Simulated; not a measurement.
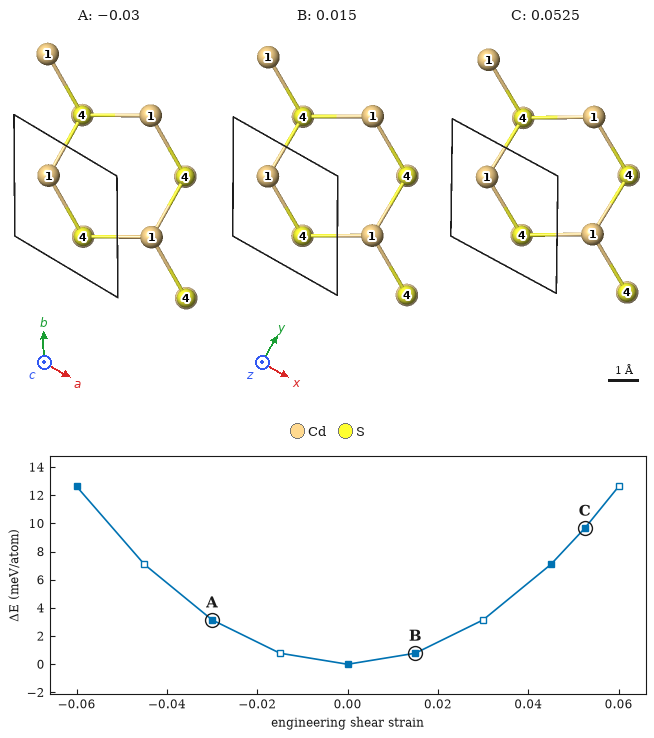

A scan of solid CdS (P6_3mc): the cell is strained in shear in the xy plane, with the atoms kept at their fractional coordinates. x, y and z are the Cartesian axes of the input. The lettered frames are marked on the plot. Hollow markers are points alike by symmetry, not computed again. The picture is a ball-and-stick view of the cell of the calculation, repeated 2 × 2 × 1 with one cell outlined, seen along the c axis.

Theory: DFT r2SCAN, scalar-relativistic, plane waves, PAW. (plane-wave cutoff 500 eV; k-point mesh 12 × 12 × 4; occupations gaussian; smearing width 0.05 eV; no spin polarisation). Energies (free energies at the smearing named) are counted from the cell as listed in its source, which wasn't relaxed.

Question: Read off the main features of the energy profile.

Answer: The lowest computed point lies at the strain 0.00 (0.0 meV/atom). The unrelaxed reference is under a pressure of 1.1 GPa. The distortion takes the space group from P6_3mc to P2_1. At the strain −0.06 the cell of the drawing goes a 4.135 → 4.137 Å, b 4.135 → 4.243 Å, γ 120.0° → 122.6°.

The computed points:

```tsv
engineering shear strain	ΔE (meV/atom)
−0.0600	12.6
−0.0450	7.1
−0.0300	3.2
−0.0150	0.8
0.0000	0.0
0.0150	0.8
0.0300	3.2
0.0450	7.1
0.0525	9.7
0.0600	12.6
```

Points that are alike by symmetry were computed once.

Run times: 6 of the runs behind this (r2SCAN single point; inputs of 4 atoms) needed 39 s to 4.4 min of wall time each (median 4 min), on one thread of Arm Neoverse N1 or Arm Neoverse V2. Launch command: `dft run input.yaml --threads 1 --pin off --max-ram 2560MiB --backend cpu --events-out ev --progress --plain --runs-dir out`. The hosts were shared, and the program was a development build.
